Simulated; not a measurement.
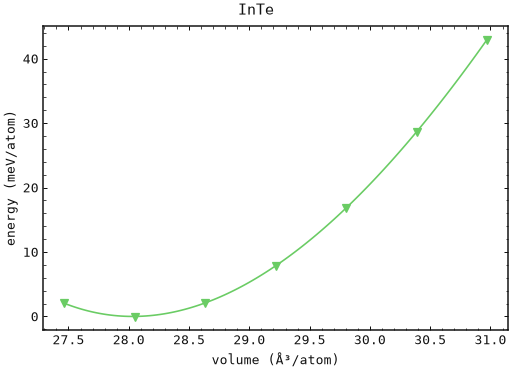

Plotted: energy against volume for InTe, space group Fm-3m (No. 225).

Structure:
```yaml
crystal:
  lattice:
    - [0.00000, 3.08000, 3.08000]
    - [3.08000, 0.00000, 3.08000]
    - [3.08000, 3.08000, 0.00000]
  atoms:
    - { symbol: Te, position: [0.50000, 0.50000, 0.50000] }
    - { symbol: In, position: [0.00000, 0.00000, 0.00000] }
```

Calculation: plane-wave DFT, no spin polarisation; energies at scaled volumes of the given cell, shape and fractions fixed, counted from the fit's minimum, third-order Birch-Murnaghan fit. Level: PBEsol with D3(BJ).

k mesh 8×8×8; occupations Fermi–Dirac; smearing width 0.05 eV; potentials built-in PAW; wave cutoff 420 eV; density cutoff 1680 eV.

This calculation gives: equilibrium volume 28.03 Å³/atom and bulk modulus 54.6 GPa.

Now the level changes from PBEsol with D3(BJ) to PBE with D3(BJ). Predict the effect.

The equilibrium volume rises from 28.03 to 29.69 Å³/atom (+5.9 %) and the bulk modulus falls from 54.6 to 45.8 GPa (−16 %).

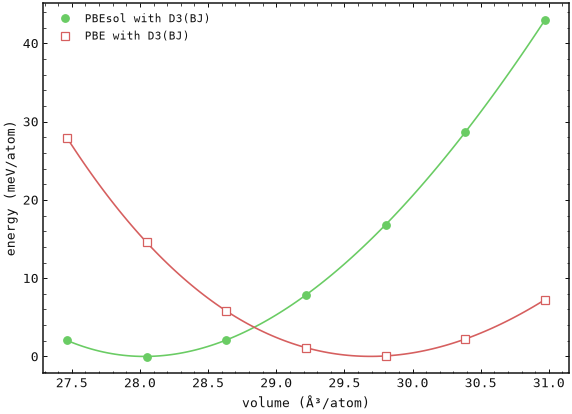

The two results together.

V0 and the bulk modulus come from third-order Birch–Murnaghan fits.

Timing: 16 timed runs behind this (inputs of 2 atoms) needed 0.8 to 9.3 s of wall time each (median 1.1 s), on 2 threads of Arm Neoverse V1 or Arm Neoverse V2. Among them: PBE+D3(BJ) single point (7 runs), 0.8 to 1.1 s each; PBEsol+D3(BJ) equation of state, 9.3 s. This isn't a like-for-like benchmark. The hosts were shared with other jobs. The program was a development build.
